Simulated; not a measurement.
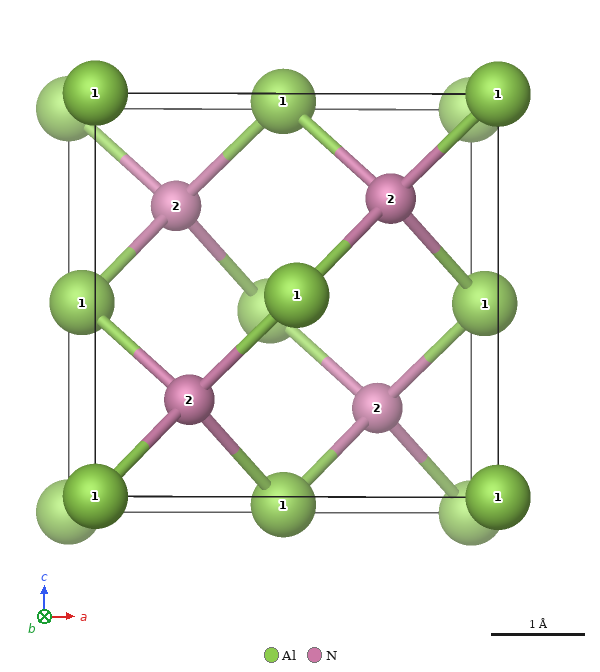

Reference structure: a symmetric starting cell of AlN. A ball-and-stick model of the conventional cell (4 times the calculation's cell), seen from a free direction. Lengths and directions refer to the drawn axes.

These are results of an electronic-structure code, DFT PBEsol, scalar-relativistic, plane waves, PAW, not measurements. Settings: plane-wave cutoff 420 eV; k-point mesh 10 × 10 × 10; occupations gaussian; smearing width 0.02 eV; no spin polarisation.

Now this is done to it. The cell is strained by −4.5 % along [1 −1 −1] and +7.5 % across it (volume +10.2 %) and atoms are displaced by 0.06 Å relative to the cell: Al1 0.06 Å along [1 −1 −1], N2 0.06 Å along [−1 1 1]. No relaxation follows. The starting cell wasn't computed here and needn't be at equilibrium, so the pressure needn't be due to the change alone.

Predict the response.

The pressure is −4.2 GPa (not all of it need come from the change, since the unchanged cell can be under pressure at this level too). The principal stresses (compression positive) are 42.8 GPa along [1 −1 −1] and −27.7 GPa across it. The largest forces, 4.3 eV/Å, act on Al1 and N2; on Al1 it points along [−1 1 1]. The forces point straight back along the displacements (cosine −1.00). Near-neighbour distances before and after: Al–N 1.891 → 1.691 to 2.046 Å. The space group (tolerance 0.01 Å) goes from F-43m (No. 216) to R3m (No. 160).

Drawn alike, the variant:

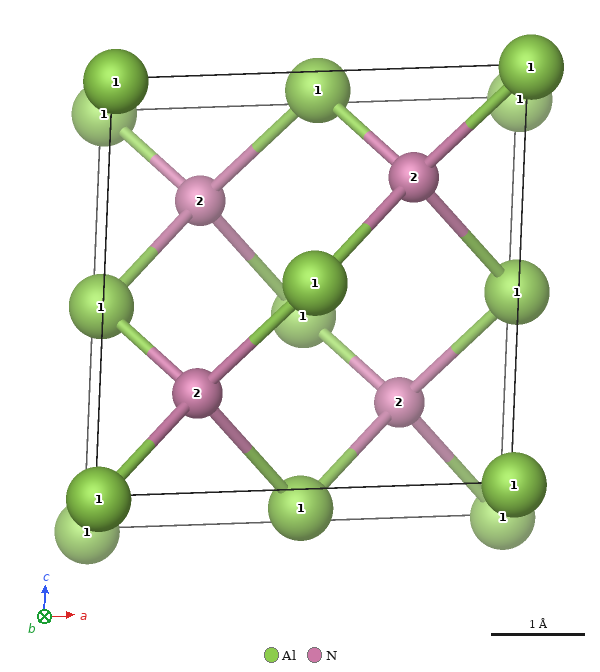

The PBEsol single point behind this (2 atoms in its input) needed 0.99 s of wall time on one thread (processor not recorded). Command: `dft run input.yaml --threads 1 --pin off --max-ram 1331MiB --backend cpu --events-out ev --progress --plain --runs-dir out`. The program was a development build.
